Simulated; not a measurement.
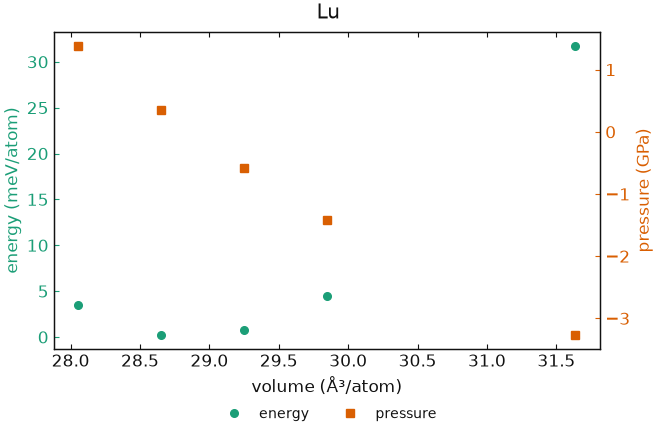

The plot gives the computed energy and pressure against volume for Lu, space group Im-3m (No. 229).

The given structure:
```cif
data_structure
_symmetry_space_group_name_H-M 'P 1'
_symmetry_Int_Tables_number 1
_cell_length_a 3.3846
_cell_length_b 3.3846
_cell_length_c 3.3846
_cell_angle_alpha 109.471
_cell_angle_beta 109.471
_cell_angle_gamma 109.471
_cell_volume 29.85
loop_
_atom_site_label
_atom_site_type_symbol
_atom_site_fract_x
_atom_site_fract_y
_atom_site_fract_z
_atom_site_occupancy
Lu1 Lu 0.00000 0.00000 0.00000 1
```

Calculation: all-electron LAPW DFT, no spin polarisation; energies at scaled volumes of the given cell, shape and fractions fixed, counted from the fit's minimum, third-order Birch-Murnaghan fit. Level: Slater-exchange-only.

k mesh 10×10×10; occupations Gaussian; smearing width 0.025 eV; potentials all electron LAPW, inner shells corrected to Dirac's equation; program settings basis error eV/atom 0.0005.

The points at volume 30.44 Å³/atom and 31.04 Å³/atom are left out of the plot. What values does the calculation give there?

| volume (Å³/atom) | energy (meV/atom) | pressure (GPa) |
| --- | --- | --- |
| 30.44 | 11.17 | −2.17 |
| 31.04 | 20.46 | −2.78 |

Cost: a run of the calculation behind this took 40 s (wall time) on one thread of Arm Neoverse V1. The host was shared, so the time is rough. The program was a development build.
